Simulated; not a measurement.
Run report: Co5Si8, geometry relaxation (part 3 of 4)

Co5Si8 (slab, 13 atoms in the cell); DFT PBEsol, scalar-relativistic, plane waves, PAW, spin-polarised; cutoff 420 eV, 8×6×1 k-mesh, Gaussian smearing of 0.1 eV, collinear spins. The structure derives from an entry of the Crystallography Open Database. The input holds or restrains some coordinates. It belongs to a series of runs on one base structure; here: Co put at a top Co site.

Geometry of the input (Å; fractional positions):
```
3.7565  0.0000  0.0000
0.0000  5.3125  0.0000
0.0000  0.0000  24.6348
Co 0.5000  0.5000  0.3450
Si 0.0000  0.7500  0.3450
Si 0.0000  0.2500  0.3450
Co 0.0000  0.0000  0.4213
Si 0.5000  0.2500  0.4213
Si 0.5000  0.7500  0.4213
Co 0.5000  0.5000  0.4969
Si 0.0000  0.7520  0.4985
Si 0.0000  0.2480  0.4985
Co 0.0000  0.0000  0.5745
Si 0.5000  0.2493  0.5718
Si 0.5000  0.7507  0.5718
Co 0.0000  0.0000  0.6768
```

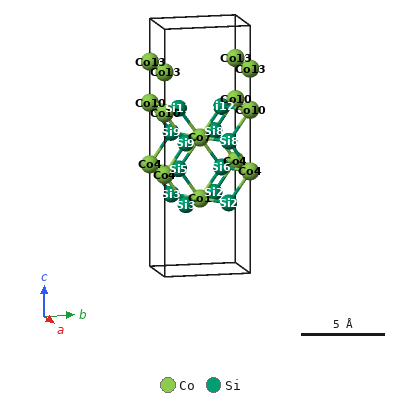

Figure 1. The geometry at step 1 of the log (ball-and-stick view of the cell of the calculation, with the vacuum cut short, seen slightly off an axis; atoms are numbered from 1 in the order of the input).

**The program's output, continued**
```
SCF iter   1: F=—  HF=-30436.007284 eV  |F-HF|=—  |Δ(HF+E_count)|=         —  Δρ=8.55e-4 (↑5.28e-4 ↓8.55e-4)  dr2=2.18e-3  dr2_m=1.46e-3  M=2.475 μB ∫|m|=2.738 μB  β_m=1.00  ethr=7.79e-5  p=0.191 e·Å  D=7.02e-2 V/Å  ΔV_dip=-1.73 eV  dr2_dipole=1.91e-4  V_vac-E_F(+/−)=3.21/4.94 eV  ⟨swp⟩=2.5  Hψ=5303  notcnv=0  defer=238
efield: sawtooth ramp at fractional position 0.9909 (handed on by an earlier solve), width 0.0400; the density the first Hamiltonian is built on has a dipole p = 0.191 e·Å; the dipole correction subtracts the counter field D = 7.02e-2 V/Å, which shifts the + side's vacuum level by -1.73 eV against the − side's; the planar-averaged density in the ramp window peaks in size at 6.8e-6 e/Å³
preconditioner: auto → LDOS  [metal: Δε(μ)=0.006 eV  Ē_g=6.025 eV  σ=0.100 eV  W_gap=0.03  n_scr=44 (ndim 8)  ℏωp=14.7 eV  f_vac=0.575  D(μ)=7.21/eV (n_scr^D=30)]
spin=Collinear: LDOS preconditioning applied to the charge; magnetization (m = ρ↑ − ρ↓) channel mixes plain (no charge-response kernel on spin).
SCF iter   2: F=—  HF=-30436.007248 eV  |F-HF|=—  |Δ(HF+E_count)|=   3.67e-5  Δρ=2.77e-4 (↑2.74e-4 ↓2.77e-4)  dr2=6.95e-4  dr2_m=1.14e-5  M=2.473 μB ∫|m|=2.737 μB  β_m=0.33  ethr=1.86e-6  p=0.191 e·Å  D=7.04e-2 V/Å  ΔV_dip=-1.73 eV  dr2_dipole=2.83e-5  V_vac-E_F(+/−)=3.21/4.94 eV  ⟨swp⟩=2.0  Hψ=5652  notcnv=0  defer=230
density mixer auto → msr1: a metal under ldos (density of states about μ 1.52 of a free-electron gas's, 88 screened modes)
SCF iter   3: F=—  HF=-30436.007153 eV  |F-HF|=—  |Δ(HF+E_count)|=   9.41e-5  Δρ=2.12e-4 (↑2.12e-4 ↓1.43e-4)  dr2=1.65e-4  dr2_m=4.11e-5  M=2.472 μB ∫|m|=2.736 μB  β_m=0.64  ethr=5.94e-7  p=0.191 e·Å  D=7.05e-2 V/Å  ΔV_dip=-1.74 eV  dr2_dipole=8.10e-7  V_vac-E_F(+/−)=3.21/4.94 eV  ⟨swp⟩=1.7  Hψ=3456  notcnv=0  defer=230
SCF iter   4: F=—  HF=-30436.007206 eV  |F-HF|=—  |Δ(HF+E_count)|=   5.21e-5  Δρ=5.12e-5 (↑3.36e-5 ↓5.12e-5)  dr2=5.34e-6  dr2_m=5.65e-6  M=2.471 μB ∫|m|=2.735 μB  β_m=0.82  ethr=1.41e-7  p=0.191 e·Å  D=7.03e-2 V/Å  ΔV_dip=-1.73 eV  dr2_dipole=2.32e-8  V_vac-E_F(+/−)=3.21/4.94 eV  ⟨swp⟩=2.0  Hψ=5189  notcnv=0  defer=230
SCF iter   5: F=—  HF=-30436.007217 eV  |F-HF|=—  |Δ(HF+E_count)|=   1.19e-5  Δρ=3.21e-5 (↑1.85e-5 ↓3.21e-5)  dr2=9.63e-6  dr2_m=1.20e-6  M=2.471 μB ∫|m|=2.735 μB  β_m=0.77  ethr=4.56e-9  p=0.191 e·Å  D=7.04e-2 V/Å  ΔV_dip=-1.73 eV  dr2_dipole=1.38e-8  V_vac-E_F(+/−)=3.21/4.94 eV  ⟨swp⟩=3.0  Hψ=6310  notcnv=0  defer=230
SCF iter   6: F=—  HF=-30436.007217 eV  |F-HF|=—  |Δ(HF+E_count)|=   3.71e-7  Δρ=2.00e-5 (↑1.08e-5 ↓2.00e-5)  dr2=2.31e-6  dr2_m=4.14e-7  M=2.471 μB ∫|m|=2.735 μB  β_m=0.88  ethr=4.56e-9  p=0.191 e·Å  D=7.03e-2 V/Å  ΔV_dip=-1.73 eV  dr2_dipole=4.06e-7  V_vac-E_F(+/−)=3.21/4.94 eV  ⟨swp⟩=2.0  Hψ=5252  notcnv=0  defer=230
SCF iter   7: F=—  HF=-30436.007218 eV  |F-HF|=—  |Δ(HF+E_count)|=   6.88e-7  Δρ=1.21e-5 (↑5.39e-6 ↓1.21e-5)  dr2=5.62e-7  dr2_m=1.57e-7  M=2.471 μB ∫|m|=2.735 μB  β_m=0.94  ethr=1.98e-9  p=0.191 e·Å  D=7.03e-2 V/Å  ΔV_dip=-1.73 eV  dr2_dipole=4.95e-8  V_vac-E_F(+/−)=3.21/4.94 eV  ⟨swp⟩=2.1  Hψ=5176  notcnv=0  defer=230
SCF iter   8: F=—  HF=-30436.007218 eV  |F-HF|=—  |Δ(HF+E_count)|=   6.85e-7  Δρ=5.48e-6 (↑5.48e-6 ↓5.00e-6)  dr2=2.83e-7  dr2_m=4.40e-8  M=2.471 μB ∫|m|=2.735 μB  β_m=0.83  ethr=4.80e-10  p=0.191 e·Å  D=7.03e-2 V/Å  ΔV_dip=-1.73 eV  dr2_dipole=9.97e-10  V_vac-E_F(+/−)=3.21/4.94 eV  ⟨swp⟩=3.0  Hψ=5983  notcnv=0  defer=230
SCF iter   9: F=—  HF=-30436.007218 eV  |F-HF|=—  |Δ(HF+E_count)|=   2.73e-8  Δρ=2.81e-6 (↑2.81e-6 ↓2.54e-6)  dr2=8.54e-8  dr2_m=1.01e-8  M=2.471 μB ∫|m|=2.735 μB  β_m=0.72  ethr=2.42e-10  p=0.191 e·Å  D=7.03e-2 V/Å  ΔV_dip=-1.73 eV  dr2_dipole=1.39e-8  V_vac-E_F(+/−)=3.21/4.94 eV  ⟨swp⟩=2.4  Hψ=5312  notcnv=0  defer=230
SCF iter  10: F=-30436.007218 eV  HF=-30436.007219 eV  |F-HF|=3.58e-8  |Δ(HF+E_count)|=   6.88e-8  Δρ=3.08e-6 (↑2.04e-6 ↓3.08e-6)  dr2=9.01e-8  dr2_m=6.18e-9  M=2.470 μB ∫|m|=2.735 μB  ethr=7.30e-11  p=0.191 e·Å  D=7.03e-2 V/Å  ΔV_dip=-1.73 eV  dr2_dipole=2.50e-9  V_vac-E_F(+/−)=3.21/4.94 eV  ⟨swp⟩=16.9  Hψ=25469  notcnv=0
SCF 6 converged in 10 iterations: F = -30436.007218 eV  dr2 = 9.01e-8
relax step   6: F+E_penalty+E_count = -30436.00721849 eV  Δ(F+E_penalty+E_count) = -1.833e-3 eV  max|allowed force component| = 2.367e-2 eV/Å  Δτ_max = 0.0143 Å  (10 SCF iters, accepted)
WARN: The output density's exchange-correlation potential varies sharply where the density is thin. Do not read a vacuum level from v_tot or v_xc, or from such a field of the output density. On a cell that repeats whose density bears no net charge and no dipole along the vacuum's axis use v_es (v_loc + v_h of the components); under efield.dipole_correction with no amplitude use v_es + v_field, which holds any external_charges[].barrier, or the levels of the report's work_function block, which leave it out; under a non-zero efield.amplitude the vacuum is tilted and has no level; on a cell that repeats and bears such a dipole with no correction it is tilted too, and efield.dipole_correction with no amplitude gives each side of its ramp a level where efield: is served; in a cell that repeats whose density bears a net charge (total_charge, or a fill off its count) it is curved and has none; of a slab under crystal.periodic whose density bears no net charge use v_es, which has a level on each side, short of where the two are joined; of another it falls or rises all the way out and has none; of a slab beside external_charges read slab_vacuum_level instead, which it has where they leave it neutral. The grid or the basis barely resolves most such structure, and the values can differ between equally converged runs; as a rule a tighter scf.convergence.dr2_threshold does not remove it. Where the density itself ripples (under the LDA too) a higher basis.ecutwfc lessens it. The files hold the spikes' plane waves up to the density's cutoff. Files: v_tot_of_output_density and the like, and their columns of v_z.tsv (output.write_potential); v_xc_of_output_density and the like, and their columns of v_comp_z.tsv (output.write_potential_components). Measured: with its Gaussian average of σ = 0.25 Å subtracted twice, the exchange-correlation potential is over 0.1 eV at 312 of the grid points where the equally averaged density (valence and model cores) is under 1e-3 e/Å³, and 0.250 eV at the most among them, at an averaged density of 6.0e-9 e/Å³. The input density's (outcome.potential() and, of a run that writes arrays, v_tot and v_xc) is over 0.1 eV, so measured, at 156 points of its own thin density, 0.237 eV at the most. See output.write_potential in the manual, Limitations
SCF converged after 10 iterations
Magnetization: 2.4705 μB (59.7352 up, 57.2648 down)
Absolute magnetization: 2.7443 μB (∫|ρ↑−ρ↓|, with the PAW one-centre terms)
Spin contamination: 0.2170 ħ² per cell (⟨S²⟩ above its minimum at these occupations)
Per-site moments (μB) at R_I (Å): [(0.041925234161813554, 0.9489081592837694), (0.003418279316280449, 0.9489081592837694), (0.003418279316280499, 0.9489081592837694), (0.003737994558388975, 0.9484778459728898), (0.0006656626281563348, 0.9489081592837694), (0.0006656626281563472, 0.9489081592837694), (-0.0008633028165348431, 0.9425766873073371), (-0.0016786722241001854, 0.9174823338373878), (-0.0016786722241003249, 0.9174823338373878), (0.32025703288187357, 0.855782600317948), (0.007014111244598572, 0.9543546511161293), (0.007014111244598492, 0.9543546511161296), (1.8711599360136715, 0.855782600317948)]
Free energy (F): -30436.007218 eV
Harris-Foulkes:  -30436.007219 eV  (|F-HF|=3.58e-8)
Internal energy: -30435.971161 eV  (E = F + TS)
E sigma→0 (E₀):  -30435.989190 eV
Entropy (-TS):   -0.036058 eV (-2.774 meV/atom)
Fermi energy:    1.764100 eV
Dipole field:    D = 0.070276 V/Å  (p = 0.190931 e·Å, saw-weighted, corrected)
Work function:   Φ+ = 3.2124 eV   Φ− = 4.9436 eV
Levels:          The Fermi level and band energies are counted from a zero that moves with the ramp; work functions are not
--- Per-component energies (eV) ---
  E_band       = -2758.855293
  E_kinetic    = 2628.838371
  E_local      = -125483.350887  (includes V_loc(G=0)·N_el)
  E_nonlocal   = 2491.984744
  E_hartree    = 60747.555162
  E_xc         = -1233.804773
  E_vxc        = -1407.447594  (∫ρ·V_xc dr)
  E_paw        = -11420.641092  (= ΣΔE_a)
  E_vpaw       = -2488.849328  (= ΣTr[D̂ρ^β])
  E_aug_tail   = 0.000389  (compensation charges beyond the density's cutoff)
  E_efield     = 0.006709  (sawtooth field / dipole correction)
  E_vefield    = 4.865147  (∫n·V_field dr)
  E_ewald      = 41832.245635
  E_core_change = 1.194581  (= ΣΔE_core)
  E_smearing   = -0.036058  (= −TS)
  E_closure    = 0.000000  (closes the sum)
  Σ components = -30436.007218   (vs F -30436.007218, Δ=0.00e0)
--- Forces (eV/Å), atoms counted from 1 ---
  atom   1  Co     0.00000000     0.00000000    -0.01800462
  atom   2  Si     0.00000000     0.02449681     0.29055108
  atom   3  Si     0.00000000    -0.02449681     0.29055108
  atom   4  Co     0.00000000     0.00000000    -0.15553635
  atom   5  Si     0.00000000     0.10570342    -0.19285008
  atom   6  Si     0.00000000    -0.10570342    -0.19285008
  atom   7  Co     0.00000000     0.00000000     0.00291893
  atom   8  Si     0.00000000    -0.02220908    -0.02367490
  atom   9  Si     0.00000000     0.02220908    -0.02367490
  atom  10  Co     0.00000000     0.00000000     0.00685053
  atom  11  Si     0.00000000     0.02037223     0.01024291
  atom  12  Si     0.00000000    -0.02037223     0.01024291
  atom  13  Co     0.00000000     0.00000000    -0.00477555
  max |Σ_I F_I| component: 9.05e-6 eV/Å
--- Band table (eV; the first three rows and the last of 40) ---
  k-point 0 ↑: bands = ["-93.8858", "-93.1228", "-92.7135", "-92.7126", "-92.5538", "-57.7848", "-57.2594", "-57.0458", "-56.6996", "-56.5544", "-56.4248", "-56.2285", "-56.1940", "-56.1715", "-56.1629", "-56.1577", "-56.1461", "-56.0549", "-56.0404", "-55.9410", "-11.0240", "-9.5317", "-7.5906", "-6.9079", "-5.6286", "-5.6039", "-5.0089", "-3.9921", "-3.8936", "-2.8653", "-2.4356", "-2.2279", "-2.1872", "-2.1566", "-1.7645", "-1.7157", "-1.6121", "-1.5495", "-1.1407", "-1.0059", "-0.8415", "-0.7390", "-0.6664", "-0.4832", "-0.4136", "-0.1832", "-0.1823", "-0.1604", "-0.0510", "-0.0176", "0.2975", "0.3591", "0.4033", "0.5761", "0.6387", "0.7598", "0.8356", "1.3717", "1.9275", "2.0014", "3.0430", "3.0711", "3.8801", "4.2538", "4.5213", "4.6690", "4.8682", "4.9984", "5.4799", "5.5391", "5.5736", "5.6726", "6.1590"]
  k-point 1 ↑: bands = ["-93.8858", "-93.1228", "-92.7135", "-92.7126", "-92.5538", "-57.7848", "-57.2594", "-57.0458", "-56.6996", "-56.5544", "-56.4248", "-56.2285", "-56.1940", "-56.1715", "-56.1629", "-56.1577", "-56.1461", "-56.0549", "-56.0404", "-55.9410", "-10.8825", "-9.3975", "-7.7196", "-7.4928", "-6.2600", "-5.4073", "-4.5948", "-4.1601", "-3.2537", "-2.9125", "-2.4965", "-2.1928", "-2.1323", "-2.0136", "-1.8711", "-1.6454", "-1.6022", "-1.5483", "-1.2666", "-1.1158", "-0.6544", "-0.5124", "-0.4966", "-0.4262", "-0.3088", "-0.2560", "-0.1901", "-0.0880", "-0.0654", "0.0762", "0.2501", "0.3583", "0.5074", "0.6076", "0.6216", "0.8558", "1.3014", "1.3701", "1.6192", "2.0511", "2.8965", "3.5065", "3.6682", "3.8548", "3.8778", "4.2053", "4.6125", "5.1628", "5.3654", "5.6925", "5.7480", "5.9328", "6.1246"]
  k-point 2 ↑: bands = ["-93.8859", "-93.1228", "-92.7135", "-92.7127", "-92.5538", "-57.7848", "-57.2594", "-57.0458", "-56.6996", "-56.5544", "-56.4248", "-56.2285", "-56.1940", "-56.1715", "-56.1630", "-56.1577", "-56.1461", "-56.0549", "-56.0404", "-55.9410", "-10.4613", "-9.0045", "-8.8247", "-7.6061", "-6.8056", "-5.5647", "-4.9687", "-3.7317", "-2.7793", "-2.4460", "-2.1979", "-2.1854", "-2.0697", "-2.0311", "-1.8588", "-1.6599", "-1.6462", "-1.4331", "-1.2900", "-1.0056", "-0.6032", "-0.4821", "-0.3066", "-0.2704", "-0.2140", "-0.1742", "-0.1102", "0.0115", "0.0527", "0.2286", "0.3175", "0.3368", "0.4688", "0.8452", "1.0050", "1.1775", "1.4172", "1.4341", "2.0591", "2.1176", "2.4652", "2.6896", "2.7516", "3.4906", "3.9135", "4.3339", "4.5656", "5.0410", "5.3527", "5.4100", "5.4764", "5.7153", "5.9385"]
  k-point 19 ↓: bands = ["-92.7322", "-92.7196", "-92.7112", "-92.5059", "-91.6415", "-56.3352", "-56.2352", "-56.2169", "-56.1879", "-56.1851", "-56.1736", "-56.1489", "-56.1446", "-56.1086", "-56.0209", "-55.9963", "-55.8798", "-55.3229", "-55.0939", "-54.9543", "-7.6477", "-7.6120", "-7.3018", "-7.1859", "-6.3972", "-6.3465", "-6.3008", "-6.2814", "-3.4894", "-3.3253", "-3.2969", "-3.2095", "-2.1398", "-1.7820", "-1.6423", "-1.5688", "-1.2069", "-1.0551", "-0.8573", "-0.7769", "-0.6568", "-0.2885", "-0.2506", "-0.2166", "-0.0982", "-0.0290", "0.0359", "0.0931", "0.2194", "0.5511", "0.7535", "0.7911", "1.0598", "1.0833", "1.1588", "1.2470", "1.5043", "1.7670", "1.7859", "2.0307", "2.1053", "2.1800", "3.1120", "3.2746", "3.8202", "4.5510", "4.8433", "4.9039", "4.9999", "5.1975", "5.5676", "5.7390", "5.7805"]
--- Relaxed structure (6 steps of the walk, 6 accepted, 0 SCFs on fresh bases) ---
  F+E_penalty+E_count = -30436.00721849 eV   max|allowed force component| = 2.367e-2 eV/Å
  atoms:
    - { symbol: Co, position: [0.5, 0.5, 0.3450408314999999] }
    - { symbol: Si, position: [0.0, 0.75, 0.3450408314999999] }
    - { symbol: Si, position: [0.0, 0.25, 0.3450408314999999] }
    - { symbol: Co, position: [0.0, 0.0, 0.42128491789999994] }
    - { symbol: Si, position: [0.5, 0.25, 0.42128491789999994] }
    - { symbol: Si, position: [0.5, 0.75, 0.42128491789999994] }
    - { symbol: Co, position: [0.5, 0.5, 0.4984899521870729] }
    - { symbol: Si, position: [-4.005400260780937e-37, 0.7448168304930424, 0.49667379128560685] }
    - { symbol: Si, position: [-4.005400260780937e-37, 0.2551831695069577, 0.49667379128560685] }
    - { symbol: Co, position: [0.0, 0.0, 0.5682516792232547] }
    - { symbol: Si, position: [0.5, 0.2509040147399353, 0.5771582346311874] }
    - { symbol: Si, position: [0.5, 0.7490959852600645, 0.5771582346311874] }
    - { symbol: Co, position: [0.0, 0.0, 0.652466991872404] }
--- Löwdin populations: 13 sites ---
  site symbol       q [e]    m [muB]
     0     Co     16.6749     0.0434
     1     Si      4.0405     0.0136
     2     Si      4.0405     0.0136
     3     Co     16.7371     0.0019
     4     Si      3.9197     0.0034
     5     Si      3.9197     0.0034
     6     Co     16.7265    -0.0058
     7     Si      3.9466    -0.0047
     8     Si      3.9466    -0.0047
     9     Co     16.7162     0.3372
    10     Si      4.1540     0.0176
    11     Si      4.1540     0.0176
    12     Co     16.5817     2.0543
  spilling = 0.012325 (of n_electrons = 117.000000)
```

**File populations.tsv**
```
# site	symbol	l	j	q_up	q_dn
# orbitals = lowdin
# n_electrons = 117.000000
# spilling = 0.012325
0	Co	0_3S	-	0.985193	0.985214
0	Co	0_4S	-	0.288395	0.285696
0	Co	1_3P	-	2.994958	2.994880
0	Co	2_3D	-	4.090612	4.049921
1	Si	0_3S	-	0.700907	0.700935
1	Si	1_3P	-	1.326131	1.312550
2	Si	0_3S	-	0.700907	0.700935
2	Si	1_3P	-	1.326131	1.312550
3	Co	0_3S	-	0.980490	0.980507
3	Co	0_4S	-	0.293499	0.293578
3	Co	1_3P	-	2.995987	2.995802
3	Co	2_3D	-	4.099524	4.097690
4	Si	0_3S	-	0.603889	0.604155
4	Si	1_3P	-	1.357652	1.353966
5	Si	0_3S	-	0.603889	0.604155
5	Si	1_3P	-	1.357652	1.353966
6	Co	0_3S	-	0.980910	0.980983
6	Co	0_4S	-	0.291785	0.291389
6	Co	1_3P	-	2.996159	2.995902
6	Co	2_3D	-	4.091539	4.097882
7	Si	0_3S	-	0.612866	0.615678
7	Si	1_3P	-	1.358087	1.359946
8	Si	0_3S	-	0.612866	0.615678
8	Si	1_3P	-	1.358087	1.359946
9	Co	0_3S	-	0.981800	0.981839
9	Co	0_4S	-	0.319196	0.322422
9	Co	1_3P	-	2.995927	2.995971
9	Co	2_3D	-	4.229781	3.889272
10	Si	0_3S	-	0.696617	0.690005
10	Si	1_3P	-	1.389180	1.378192
11	Si	0_3S	-	0.696617	0.690005
11	Si	1_3P	-	1.389180	1.378192
12	Co	0_3S	-	0.997017	0.997144
12	Co	0_4S	-	0.425443	0.360299
12	Co	1_3P	-	2.997644	2.997010
12	Co	2_3D	-	4.897888	2.909262
```

**Trajectory as extended XYZ (Å, eV, eV/Å), 6 frames, from step=1 to step=6**
```
13
Lattice="3.7565 0.0000 0.0000 0.0000 5.3125 0.0000 0.0000 0.0000 24.6348" Properties=species:S:1:pos:R:3:forces:R:3 step=1 energy=-30435.28424
Co    1.8783    2.6563    8.5000    0.0000   0.0000  -0.1421
Si    0.0000    3.9844    8.5000    0.0000  -0.0059   0.3566
Si    0.0000    1.3281    8.5000    0.0000   0.0059   0.3566
Co    0.0000    0.0000   10.3783    0.0000   0.0000   0.0669
Si    1.8783    1.3281   10.3783    0.0000   0.0282  -0.3414
Si    1.8783    3.9844   10.3783    0.0000  -0.0282  -0.3414
Co    1.8783    2.6563   12.2405    0.0000   0.0000   0.1629
Si    0.0000    3.9950   12.2803    0.0000  -0.0190  -0.1044
Si    0.0000    1.3175   12.2803    0.0000   0.0190  -0.1044
Co    0.0000    0.0000   14.1529    0.0000   0.0000   1.2703
Si    1.8783    1.3245   14.0854    0.0000  -0.1315   0.3609
Si    1.8783    3.9880   14.0854    0.0000   0.1315   0.3609
Co    0.0000    0.0000   16.6729    0.0000   0.0000  -1.9007
13
Lattice="3.7565 0.0000 0.0000 0.0000 5.3125 0.0000 0.0000 0.0000 24.6348" Properties=species:S:1:pos:R:3:forces:R:3 step=2 energy=-30435.67375
Co    1.8783    2.6563    8.5000    0.0000   0.0000  -0.1238
Si    0.0000    3.9844    8.5000    0.0000   0.0067   0.3542
Si    0.0000    1.3281    8.5000    0.0000  -0.0067   0.3542
Co    0.0000    0.0000   10.3783    0.0000   0.0000   0.0781
Si    1.8783    1.3281   10.3783    0.0000   0.0607  -0.2664
Si    1.8783    3.9844   10.3783    0.0000  -0.0607  -0.2664
Co    1.8783    2.6563   12.2566    0.0000   0.0000   0.0989
Si    0.0000    3.9951   12.2827    0.0000  -0.0335  -0.1041
Si    0.0000    1.3174   12.2827    0.0000   0.0335  -0.1041
Co    0.0000    0.0000   14.1559    0.0000   0.0000   1.0001
Si    1.8783    1.3229   14.1134    0.0000  -0.0536   0.3204
Si    1.8783    3.9896   14.1134    0.0000   0.0536   0.3204
Co    0.0000    0.0000   16.4737    0.0000   0.0000  -1.6632
```

Time and hardware: the PBEsol relaxation behind this (13 atoms in its input) took 16 min of wall time on 2 threads of Arm Neoverse V1, with a peak memory of 1.4 GiB. The command was `dft run input.yaml --threads 2 --pin off --max-ram 5120MiB --backend cpu --events-out ev --progress --plain --runs-dir out`. The host was shared, so the time is rough. The program was a development build.
